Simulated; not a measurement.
# What a change does: single-point calculation on Cu

System: Cu (8 atoms in the cell).
Method of run 1: DFT PBEsol, scalar-relativistic, plane waves, PAW, no spin polarisation.

The structure derives from an entry of the Crystallography Open Database. Text and figures count atoms from 1; the logs count them from 0 in places.

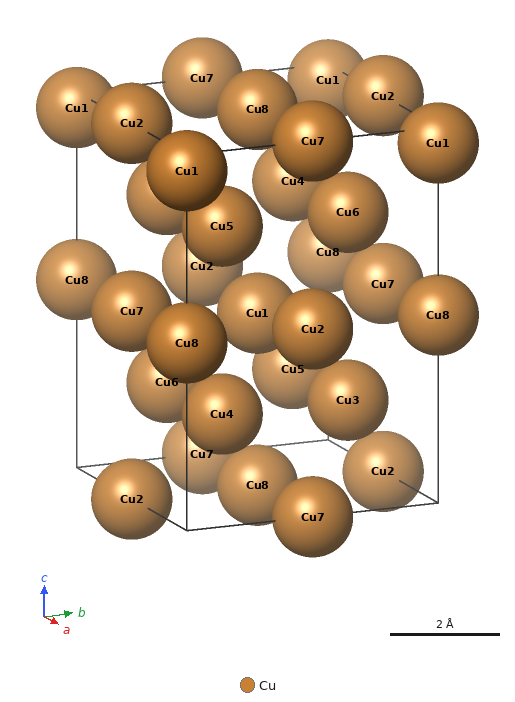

Figure 1. The structure (spheres-only view of the cell 2 times as large as that of the calculation, set on its symmetry axes, seen slightly off an axis; atoms are numbered from 1 in the order of the input). An atom can appear more than once, as a periodic image.

### Input file, run 1
```yaml
crystal:
  lattice:
    - [-3.5633720178, 3.5633720178, 0.0]
    - [-3.5633720178, 0.0, 3.5633720178]
    - [0.0, 3.5633720178, 3.5633720178]
  atoms:
    - { symbol: Cu, position: [0.0420949593, -0.0420949593, -0.0420949593] }
    - { symbol: Cu, position: [0.5, 0.0, 0.0] }
    - { symbol: Cu, position: [0.0, 0.5, 0.0] }
    - { symbol: Cu, position: [0.0, 0.0, 0.5] }
    - { symbol: Cu, position: [0.5, 0.5, 0.0] }
    - { symbol: Cu, position: [0.5, 0.0, 0.5] }
    - { symbol: Cu, position: [0.0, 0.5, 0.5] }
    - { symbol: Cu, position: [0.5, 0.5, 0.5] }
basis:
  ecutwfc: 420
kpoints:
  mp_grid: { grid: [14, 14, 14] }
hamiltonian:
  xc: pbesol
scf:
  occupations: { method: gaussian, width: 0.15 }
output:
  forces: true
  stress: true
  eigenvalues: true
```

Command:
```bash
dft run input.yaml --threads 1 --pin off --max-ram 2560MiB --backend cpu --events-out ev --progress --plain --runs-dir out
```

Hardware: 1 thread of AMD EPYC (Zen 5), 32 GiB of memory available, shared host.

### Output, shortened to warnings, some set-up lines, iterations and results (run 1)
```
Basis set: ecut = 420 eV, 1807 PW (Γ), exchange–correlation on 72×72×72 points (8 copies of the dense FFT grid, shifted against one another)
Symmetry: 8 space group operations
k-points: 244 of 2744 (time reversal used)
Initial density: superposition of atomic densities (neutral atoms: chi_scale 0, normalization atom), corrected by the library's trained network
[...]
SCF iter   1: F=—  HF=-52709.887515 eV  |F-HF|=—  |Δ(HF+E_count)|=         —  Δρ=2.07e-2  dr2=1.99e-1  ethr=1.77e-3  ⟨swp⟩=4.9  Hψ=72074  notcnv=0  defer=781
SCF iter   2: F=—  HF=-52709.843146 eV  |F-HF|=—  |Δ(HF+E_count)|=   4.44e-2  Δρ=2.32e-3  dr2=3.16e-3  ethr=1.31e-4  ⟨swp⟩=2.0  Hψ=37110  notcnv=0  defer=1966
SCF iter   3: F=—  HF=-52709.841284 eV  |F-HF|=—  |Δ(HF+E_count)|=   1.86e-3  Δρ=2.31e-3  dr2=3.17e-3  ethr=2.08e-6  ⟨swp⟩=2.6  Hψ=38670  notcnv=0  defer=1966
SCF iter   4: F=—  HF=-52709.840096 eV  |F-HF|=—  |Δ(HF+E_count)|=   1.19e-3  Δρ=2.46e-4  dr2=2.24e-5  ethr=2.08e-6  ⟨swp⟩=2.1  Hψ=26221  notcnv=0  defer=1966
SCF iter   5: F=—  HF=-52709.840212 eV  |F-HF|=—  |Δ(HF+E_count)|=   1.15e-4  Δρ=8.08e-5  dr2=4.05e-6  ethr=1.47e-8  ⟨swp⟩=2.0  Hψ=38873  notcnv=0  defer=1966
SCF iter   6: F=—  HF=-52709.840208 eV  |F-HF|=—  |Δ(HF+E_count)|=   3.60e-6  Δρ=4.76e-5  dr2=1.80e-6  ethr=2.67e-9  ⟨swp⟩=2.0  Hψ=38817  notcnv=0  defer=1966
SCF iter   7: F=—  HF=-52709.840208 eV  |F-HF|=—  |Δ(HF+E_count)|=   3.00e-7  Δρ=8.92e-6  dr2=1.27e-7  ethr=1.19e-9  ⟨swp⟩=2.0  Hψ=28076  notcnv=0  defer=1966
SCF iter   8: F=-52709.840208 eV  HF=-52709.840208 eV  |F-HF|=3.27e-9  |Δ(HF+E_count)|=   2.72e-8  Δρ=2.04e-6  dr2=5.26e-9  ethr=6.58e-11  ⟨swp⟩=8.1  Hψ=91292  notcnv=0
SCF 1 converged in 8 iterations: F = -52709.840208 eV  dr2 = 5.26e-9
SCF converged after 8 iterations
Free energy (F): -52709.840208 eV
Harris-Foulkes:  -52709.840208 eV  (|F-HF|=3.27e-9)
Internal energy: -52709.816788 eV  (E = F + TS)
E sigma→0 (E₀):  -52709.828498 eV
Entropy (-TS):   -0.023420 eV (-2.927 meV/atom)
Fermi energy:    17.553226 eV
--- Per-component energies (eV) ---
  E_band       = -2765.863164
  E_kinetic    = 2406.299332
  E_local      = -31906.605759  (includes V_loc(G=0)·N_el)
  E_nonlocal   = 3129.233726
  E_hartree    = 14060.340686
  E_xc         = -715.636080
  E_vxc        = -927.682630  (∫ρ·V_xc dr)
  E_paw        = -13006.632684  (= ΣΔE_a)
  E_vpaw       = -3587.788222  (= ΣTr[D̂ρ^β])
  E_aug_tail   = 0.001817  (compensation charges beyond the density's cutoff)
  E_ewald      = -26678.467445
  E_core_change = 1.649618  (= ΣΔE_core)
  E_smearing   = -0.023420  (= −TS)
  E_closure    = -0.000000  (closes the sum)
  Σ components = -52709.840208   (vs F -52709.840208, Δ=0.00e0)
--- Forces (eV/Å), atoms counted from 1 ---
  atom   1  Cu    -0.00000000     0.00000000     2.48417296
  atom   2  Cu    -0.00000000     0.00000000     0.00742497
  atom   3  Cu     0.74025302    -0.00000000    -0.62611770
  atom   4  Cu     0.00000000    -0.74025302    -0.62611770
  atom   5  Cu     0.00000000     0.74025302    -0.62611770
  atom   6  Cu    -0.74025302     0.00000000    -0.62611770
  atom   7  Cu    -0.00000000    -0.00000000     0.00742497
  atom   8  Cu     0.00000000     0.00000000     0.00546024
  max |Σ_I F_I| component: 1.23e-5 eV/Å
--- Stress (GPa, compression-positive) ---
        2.339467      -0.000000      -0.000000
       -0.000000       2.339467       0.000000
       -0.000000      -0.000000       2.040471
  P = ⅓ Tr σ = 2.2398 GPa (22.398 kbar)
```

Run 2 used a changed input.

### The two runs side by side

| quantity | run 1 | run 2 |
| --- | --- | --- |
| outcome | converged | converged |
| free energy per atom (eV) | −6588.7300 | −6588.7554 |
| energy per atom, smearing taken to zero (eV) | −6588.7286 | −6588.7540 |
| gap on the mesh (eV) | 0.00 | 0.00 |
| pressure (GPa) | 2.24 | 1.00 |
| largest force (eV/Å) | 2.484 | 1.597 |
| SCF iterations | 8 | 7 |
| irreducible k-points | 244 | 244 |
| plane waves at Γ | 1807 | 1807 |
| wall time (shared host) | 60 s | 57 s |

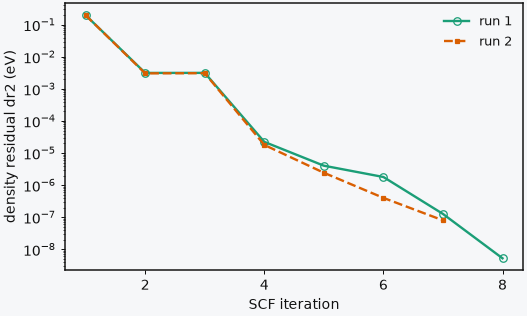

Figure 2. Convergence of the two runs: density residual dr2 against the SCF iteration. Run 1 takes 8 iterations in all, and run 2 takes 7.

What was changed in the input?

The change (lines with − go, lines with + come):
```diff
-    - { symbol: Cu, position: [0.0420949593, -0.0420949593, -0.0420949593] }
+    - { symbol: Cu, position: [-0.0280633062, 0.0280633062, 0.0280633062] }
```

With the same functional and potentials, run 2 lies 25.4 meV per atom lower. The pressure goes from 2.24 to 1.00 GPa. The largest force goes from 2.484 to 1.597 eV/Å. The SCF takes 7 iterations against 8.

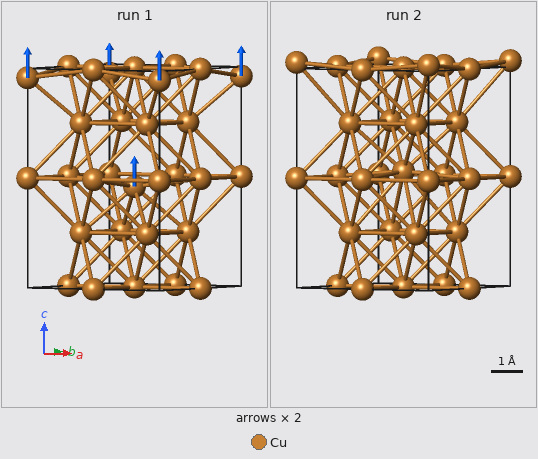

Figure 3. The two input geometries at one scale (ball-and-stick view of the cell 2 times as large as that of the calculation, set on its symmetry axes, seen at an oblique angle). The blue arrows on the first give the shifts of the atoms relative to the cell, magnified 2 times. A Cu atom moves most: 0.50 Å. The lattice vectors keep their values. Among the contacts that change: Cu–Cu 2.740 → 2.382 Å, Cu–Cu 2.317 → 2.665 Å, Cu–Cu 2.537 → 2.528 Å.

### Output, shortened to warnings, some set-up lines, iterations and results (run 2)
```
Basis set: ecut = 420 eV, 1807 PW (Γ), exchange–correlation on 72×72×72 points (8 copies of the dense FFT grid, shifted against one another)
Symmetry: 8 space group operations
k-points: 244 of 2744 (time reversal used)
Initial density: superposition of atomic densities (neutral atoms: chi_scale 0, normalization atom), corrected by the library's trained network
[...]
SCF iter   1: F=—  HF=-52710.090726 eV  |F-HF|=—  |Δ(HF+E_count)|=         —  Δρ=2.07e-2  dr2=1.98e-1  ethr=1.77e-3  ⟨swp⟩=5.0  Hψ=73028  notcnv=0  defer=797
SCF iter   2: F=—  HF=-52710.046434 eV  |F-HF|=—  |Δ(HF+E_count)|=   4.43e-2  Δρ=2.29e-3  dr2=3.06e-3  ethr=1.31e-4  ⟨swp⟩=2.0  Hψ=37035  notcnv=0  defer=1950
SCF iter   3: F=—  HF=-52710.044602 eV  |F-HF|=—  |Δ(HF+E_count)|=   1.83e-3  Δρ=2.30e-3  dr2=3.10e-3  ethr=2.02e-6  ⟨swp⟩=2.6  Hψ=39780  notcnv=0  defer=1950
SCF iter   4: F=—  HF=-52710.043439 eV  |F-HF|=—  |Δ(HF+E_count)|=   1.16e-3  Δρ=2.38e-4  dr2=1.80e-5  ethr=2.02e-6  ⟨swp⟩=2.1  Hψ=26439  notcnv=0  defer=1950
SCF iter   5: F=—  HF=-52710.043552 eV  |F-HF|=—  |Δ(HF+E_count)|=   1.13e-4  Δρ=5.88e-5  dr2=2.44e-6  ethr=1.18e-8  ⟨swp⟩=2.0  Hψ=38881  notcnv=0  defer=1950
SCF iter   6: F=—  HF=-52710.043548 eV  |F-HF|=—  |Δ(HF+E_count)|=   4.28e-6  Δρ=2.46e-5  dr2=4.02e-7  ethr=1.61e-9  ⟨swp⟩=2.0  Hψ=30362  notcnv=0  defer=1950
SCF iter   7: F=-52710.043548 eV  HF=-52710.043548 eV  |F-HF|=8.77e-8  |Δ(HF+E_count)|=   7.21e-8  Δρ=1.06e-5  dr2=8.02e-8  ethr=6.58e-11  ⟨swp⟩=8.2  Hψ=104052  notcnv=0
SCF 1 converged in 7 iterations: F = -52710.043548 eV  dr2 = 8.02e-8
SCF converged after 7 iterations
Free energy (F): -52710.043548 eV
Harris-Foulkes:  -52710.043548 eV  (|F-HF|=8.77e-8)
Internal energy: -52710.020501 eV  (E = F + TS)
E sigma→0 (E₀):  -52710.032024 eV
Entropy (-TS):   -0.023047 eV (-2.881 meV/atom)
Fermi energy:    17.549857 eV
--- Per-component energies (eV) ---
  E_band       = -2764.802513
  E_kinetic    = 2405.673403
  E_local      = -31823.767797  (includes V_loc(G=0)·N_el)
  E_nonlocal   = 3128.671866
  E_hartree    = 14019.689591
  E_xc         = -715.435426
  E_vxc        = -927.414602  (∫ρ·V_xc dr)
  E_paw        = -13006.368422  (= ΣΔE_a)
  E_vpaw       = -3587.356223  (= ΣTr[D̂ρ^β])
  E_aug_tail   = 0.001838  (compensation charges beyond the density's cutoff)
  E_ewald      = -26720.135171
  E_core_change = 1.649618  (= ΣΔE_core)
  E_smearing   = -0.023047  (= −TS)
  E_closure    = 0.000000  (closes the sum)
  Σ components = -52710.043548   (vs F -52710.043548, Δ=0.00e0)
--- Forces (eV/Å), atoms counted from 1 ---
  atom   1  Cu     0.00000000     0.00000000    -1.59671512
  atom   2  Cu     0.00000000    -0.00000000    -0.00564702
  atom   3  Cu    -0.45527951     0.00000000     0.40298238
  atom   4  Cu    -0.00000000     0.45527951     0.40298238
  atom   5  Cu    -0.00000000    -0.45527951     0.40298238
  atom   6  Cu     0.45527951     0.00000000     0.40298238
  atom   7  Cu     0.00000000     0.00000000    -0.00564702
  atom   8  Cu     0.00000000     0.00000000    -0.00392393
  max |Σ_I F_I| component: 3.57e-6 eV/Å
--- Stress (GPa, compression-positive) ---
        1.021916       0.000000      -0.000000
        0.000000       1.021916       0.000000
       -0.000000      -0.000000       0.950102
  P = ⅓ Tr σ = 0.9980 GPa (9.980 kbar)
```
